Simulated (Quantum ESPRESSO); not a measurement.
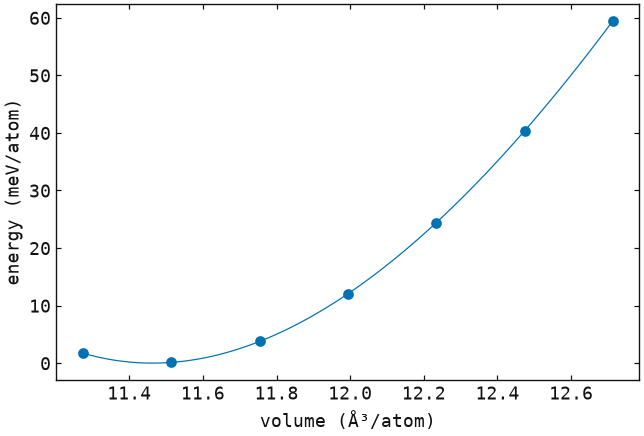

The plot gives the computed energy against volume.

Calculation (Quantum ESPRESSO 7.5): plane-wave DFT, no spin polarisation; energies at scaled volumes of the given cell, shape and fractions fixed, counted from the fit's minimum, third-order Birch-Murnaghan fit. Level: LDA.

For which of these solids was it computed?
A. GaN, Fm-3m (No. 225)
B. Cu, Cmcm (No. 63)
C. CdCu₂GeSe₄, I-42m (No. 121)

B, Cu: energy from 0.12 meV/atom to 59.49 meV/atom, V0 11.46 Å³/atom, B0 172 GPa. The others give: CdCu₂GeSe₄, energy from 0.22 meV/atom to 39.67 meV/atom, V0 22.05 Å³/atom, B0 72.6 GPa; GaN, energy from 0.10 meV/atom to 86.67 meV/atom, V0 9.186 Å³/atom, B0 252 GPa.

For CdCu₂GeSe₄, limits of the calculation: the atomic fractions, and in a volume scan the shape, are frozen while scaling, which makes layered, chain and framework solids too stiff.

For Cu, limits of the calculation: the atomic fractions, and in a volume scan the shape, are frozen while scaling, which makes layered, chain and framework solids too stiff.

For GaN, limits of the calculation: the fit and the printed pressures may not fully agree, or the minimum may lie near the end of the range.

Timing: 3 timed runs behind this (LDA equation of state; inputs of 2 to 8 atoms) needed 45 s to 26 min of wall time each, on 2 MPI ranks of various AMD EPYC and Intel Xeon processors. Launch command: `OMP_NUM_THREADS=1 mpirun -n 2 pw.x -nk 2 -in pw.in > pw.out`. The hosts were shared with other jobs, which can slow a run.
